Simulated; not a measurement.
**C₁₃O: single-point calculation (part 2 of 2)**

Continued. System: C₁₃O (slab, 14 atoms in the cell). Method: DFT PBE+D3(BJ), scalar-relativistic, plane waves, PAW, PAW set soft_1, no spin polarisation; cutoff 420 eV, 6×8×1 k-mesh, Gaussian smearing of 0.05 eV. The structure derives from an entry of the Crystallography Open Database.

Geometry of the input (Å; fractional positions):
```
4.9292  0.0000  0.0000
0.6166  3.5587  0.0000
0.0000  0.0000  23.8476
C  0.3564  0.1500  0.1677
C  0.8564  0.1500  0.1677
C  0.0989  0.2100  0.1962
C  0.5989  0.2100  0.1962
C  0.0841  0.3299  0.2531
C  0.5841  0.3299  0.2531
C  0.3267  0.3895  0.2809
C  0.8267  0.3895  0.2809
C  0.3105  0.5194  0.3401
C  0.8105  0.5194  0.3401
C  0.0532  0.5779  0.3647
C  0.5532  0.5779  0.3647
O  0.3032  1.3279  0.5199
C  0.3032  1.3279  0.5681
```

```
WARN: The output density's exchange-correlation potential varies sharply where the density is thin. Do not read a vacuum level from v_tot or v_xc, or from such a field of the output density. On a cell that repeats whose density bears no net charge and no dipole along the vacuum's axis use v_es (v_loc + v_h of the components); under efield.dipole_correction with no amplitude use v_es + v_field, which holds any external_charges[].barrier, or the levels of the report's work_function block, which leave it out; under a non-zero efield.amplitude the vacuum is tilted and has no level; on a cell that repeats and bears such a dipole with no correction it is tilted too, and efield.dipole_correction with no amplitude gives each side of its ramp a level where efield: is served; in a cell that repeats whose density bears a net charge (total_charge, or a fill off its count) it is curved and has none; of a slab under crystal.periodic whose density bears no net charge use v_es, which has a level on each side, short of where the two are joined; of another it falls or rises all the way out and has none; of a slab beside external_charges read slab_vacuum_level instead, which it has where they leave it neutral. The grid or the basis barely resolves most such structure, and the values can differ between equally converged runs; as a rule a tighter scf.convergence.dr2_threshold does not remove it. Where the density itself ripples (under the LDA too) a higher basis.ecutwfc lessens it. The files hold the spikes' plane waves up to the density's cutoff. Files: v_tot_of_output_density and the like, and their columns of v_z.tsv (output.write_potential); v_xc_of_output_density and the like, and their columns of v_comp_z.tsv (output.write_potential_components). Measured: with its Gaussian average of σ = 0.25 Å subtracted twice, the exchange-correlation potential is over 0.1 eV at 2136 of the grid points where the equally averaged density (valence and model cores) is under 1e-3 e/Å³, and 1.74 eV at the most among them, at an averaged density of 4.1e-4 e/Å³. The input density's (outcome.potential() and, of a run that writes arrays, v_tot and v_xc) is over 0.1 eV, so measured, at 2295 points of its own thin density, 1.75 eV at the most. See output.write_potential in the manual, Limitations
SCF converged after 19 iterations
Free energy (F): -3816.385081 eV
Harris-Foulkes:  -3816.385081 eV  (|F-HF|=3.22e-8)
Internal energy: -3816.368947 eV  (E = F + TS)
E sigma→0 (E₀):  -3816.377014 eV
Entropy (-TS):   -0.016134 eV (-1.152 meV/atom)
Fermi energy:    -2.760846 eV
Dipole field:    D = 0.010441 V/Å  (p = 0.024136 e·Å, saw-weighted, corrected)
Work function:   Φ+ = 6.6056 eV   Φ− = 6.8546 eV
Levels:          The Fermi level and band energies are counted from a zero that moves with the ramp; work functions are not
--- Per-component energies (eV) ---
  E_band       = -634.807010
  E_kinetic    = 1280.474071
  E_local      = -27655.217953  (includes V_loc(G=0)·N_el)
  E_nonlocal   = 365.984579
  E_hartree    = 13169.509222
  E_xc         = -668.156500
  E_vxc        = -823.978233  (∫ρ·V_xc dr)
  E_paw        = -1461.047378  (= ΣΔE_a)
  E_vpaw       = -141.844405  (= ΣTr[D̂ρ^β])
  E_aug_tail   = 0.000958  (compensation charges beyond the density's cutoff)
  E_efield     = 0.000126  (sawtooth field / dipole correction)
  E_vefield    = 0.778325  (∫n·V_field dr)
  E_ewald      = 11153.537551
  E_disp       = -1.453623  (pairwise vdW)
  E_smearing   = -0.016134  (= −TS)
  E_closure    = -0.000000  (closes the sum)
  Σ components = -3816.385081   (vs F -3816.385081, Δ=0.00e0)
--- Forces (eV/Å), atoms counted from 1 ---
  atom   1  C      0.01197769     0.47978638     1.73102295
  atom   2  C      0.01144964     0.47900629     1.72951782
  atom   3  C     -0.00939900    -0.94993372    -3.20070100
  atom   4  C     -0.00647738    -0.94955563    -3.20019373
  atom   5  C     -0.00680396     0.47115354     1.45880496
  atom   6  C     -0.00039779     0.47140442     1.45893889
  atom   7  C     -0.00133394    -0.00320921     0.00574151
  atom   8  C     -0.00090039    -0.00545378    -0.00021141
  atom   9  C     -0.00177323     0.01077574     0.02272821
  atom  10  C     -0.00223640     0.00154238    -0.00816709
  atom  11  C     -0.00677100    -0.00222277     0.01779129
  atom  12  C      0.01230086    -0.00330322     0.02044510
  atom  13  O      0.00046745    -0.00080256     1.51036628
  atom  14  C     -0.00011036     0.00091232    -1.54617227
  max |Σ_I F_I| component: 1.00e-4 eV/Å
--- Band table (eV; the first three rows and the last of 26) ---
  k-point 0: bands = ["-25.6711", "-21.5577", "-19.8139", "-17.4222", "-17.3361", "-17.2803", "-15.6277", "-15.4172", "-13.6095", "-13.5884", "-12.9664", "-10.7995", "-9.8671", "-9.7060", "-8.9229", "-8.6842", "-8.5553", "-8.2997", "-8.0516", "-7.5033", "-7.1068", "-6.0217", "-5.8968", "-5.4903", "-4.6151", "-4.2611", "-3.2706", "-3.1756", "-3.1100", "-2.2342", "-1.8061", "-1.3940", "-0.3365", "0.2861", "1.1593", "1.2344", "1.8583", "2.7402", "3.0074", "3.5388", "3.7916", "4.1620", "4.6060"]
  k-point 1: bands = ["-25.6669", "-21.5240", "-19.7900", "-17.4111", "-17.3383", "-17.2412", "-15.6185", "-15.4021", "-13.6099", "-13.5787", "-12.9652", "-10.7881", "-9.8680", "-9.7081", "-8.9369", "-8.8623", "-8.6841", "-8.2905", "-8.1315", "-7.5034", "-7.2835", "-6.0217", "-5.8349", "-5.5268", "-4.8387", "-4.3236", "-3.2601", "-3.1422", "-3.0982", "-2.1876", "-1.9073", "-1.4980", "-0.3172", "0.2232", "1.2184", "1.2596", "1.6372", "3.0882", "3.2509", "3.7290", "3.9479", "4.5373", "4.7250"]
  k-point 2: bands = ["-25.6569", "-21.4400", "-19.7317", "-17.3857", "-17.3091", "-17.1808", "-15.5920", "-15.3703", "-13.6015", "-13.5644", "-12.9641", "-10.7605", "-9.8705", "-9.7125", "-9.5115", "-8.9215", "-8.6841", "-8.3116", "-8.2677", "-7.7150", "-7.5032", "-6.0218", "-5.6985", "-5.6729", "-5.1880", "-4.5978", "-3.2360", "-3.0690", "-3.0664", "-2.1774", "-2.0890", "-1.7555", "-0.3713", "0.1239", "1.1665", "1.2546", "1.3320", "3.5701", "4.1474", "4.2875", "4.5364", "4.8020", "5.1450"]
  k-point 25: bands = ["-25.6421", "-20.2447", "-20.2437", "-18.6138", "-18.6136", "-16.3937", "-16.3935", "-12.7525", "-12.7519", "-11.5187", "-11.5178", "-10.8567", "-10.8562", "-10.7174", "-9.2991", "-9.2983", "-8.8352", "-8.8348", "-8.5958", "-8.5950", "-8.5348", "-8.2679", "-6.9248", "-6.9243", "-5.4676", "-4.6262", "-4.6260", "-2.7347", "-2.7343", "-2.6261", "-2.6254", "0.0922", "0.0924", "0.6591", "1.2560", "2.8070", "2.8078", "4.8278", "4.8322", "5.4942", "5.9860", "6.6477", "6.7049"]
```

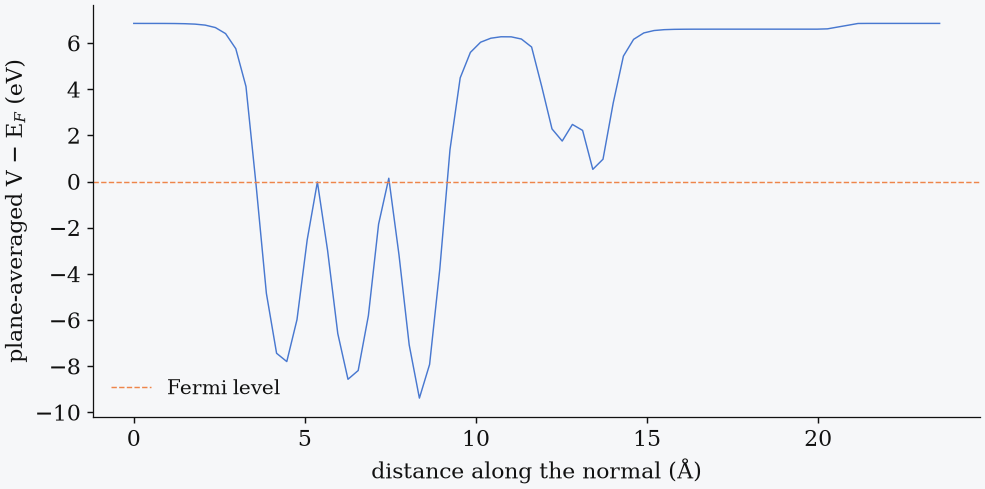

*Plane average of the electrostatic potential energy of an electron across the cell, from the Fermi level.*

The vacuum level lies 6.61 eV above the Fermi level on the upper side and 6.85 eV on the lower.

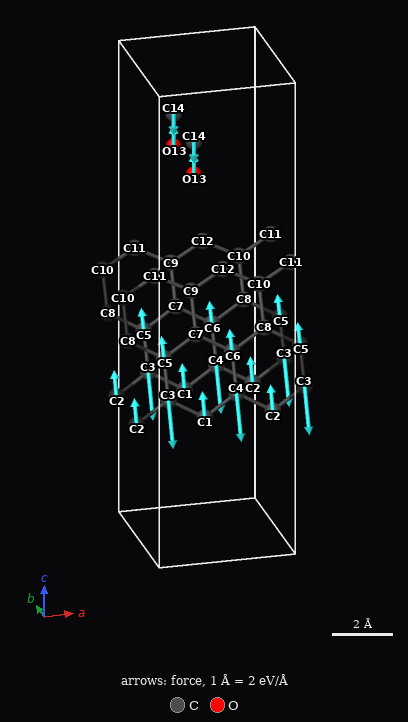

*Forces on the atoms as teal arrows (ball-and-stick view of the 1 × 2 repeat of the cell, with the vacuum cut short, seen slightly off an axis; neighbours outside the cell are drawn fainter; atoms are numbered from 1 in the order of the input); the smallest are left out.*

The largest act on C3, C4 (3.34 eV/Å); C1, C2 (1.80 eV/Å); C14 (1.55 eV/Å); C5, C6 (1.53 eV/Å), among others. The geometry is not a stationary point of this energy.

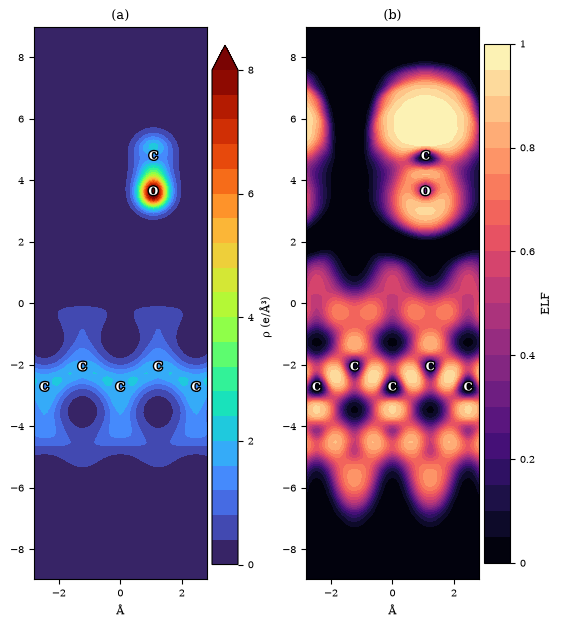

*(a) valence electron density; (b) electron localisation function on the (010) plane of the calculation cell, a cut from vacuum to vacuum.*

The section cuts through C and O sites. C–O (1.15 Å): ρ is about 3.9 e/Å³ halfway; the ELF peaks at about 0.85 between the atoms (inside overlapping PAW spheres, so only a guide) (a multiple bond by its length, whose ELF region spreads away from the axis). The density dies away to nearly zero in the vacuum. The plotted fields are those of the smooth pseudo-waves, so they aren't physical inside the PAW spheres.

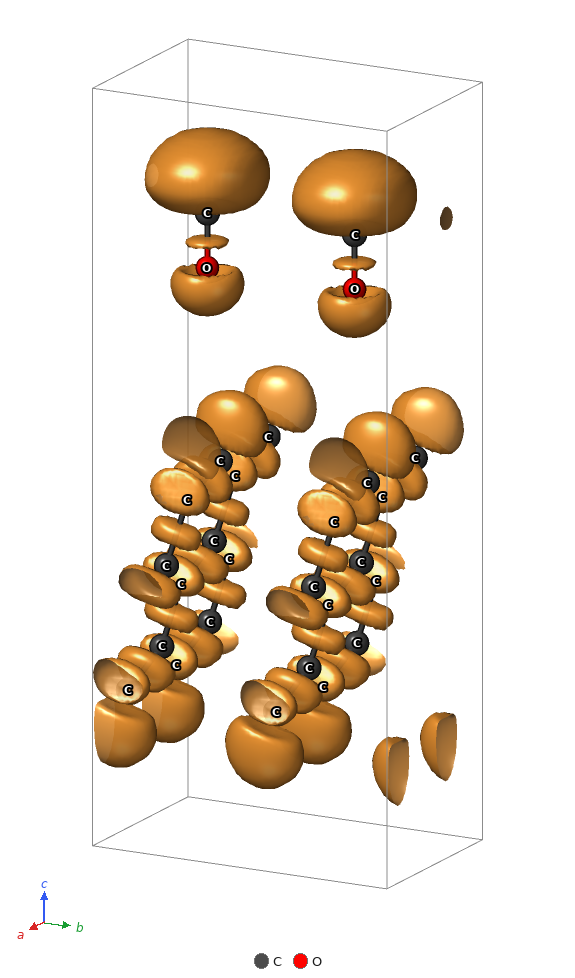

*Isosurface of the electron localisation function at 0.8 (orange), seen slightly off an axis. Core shells and regions of very low density are left out. Sticks mark near contacts.*

Counts are for one cell; the picture repeats the cell along the surface. Profiles from the grid: C–O (1.15 Å): the ELF peaks at about 0.85 between the atoms (inside overlapping PAW spheres, so only a guide); a multiple bond by its length, whose ELF region spreads away from the axis. C–C (1.38 Å): the ELF peaks at about 0.90 between the atoms, which marks a covalent bond.

Timing: the PBE+D3(BJ) single point behind this (14 atoms in its input) took 72 s on one thread of AMD EPYC 7R43 (Zen 3), with a peak memory of 0.73 GiB. The command was `dft run input.yaml --threads 1 --pin off --max-ram 3072MiB --backend cpu --events-out ev --progress --plain --runs-dir out`. The host was shared, so the time is rough. The program was a development build.
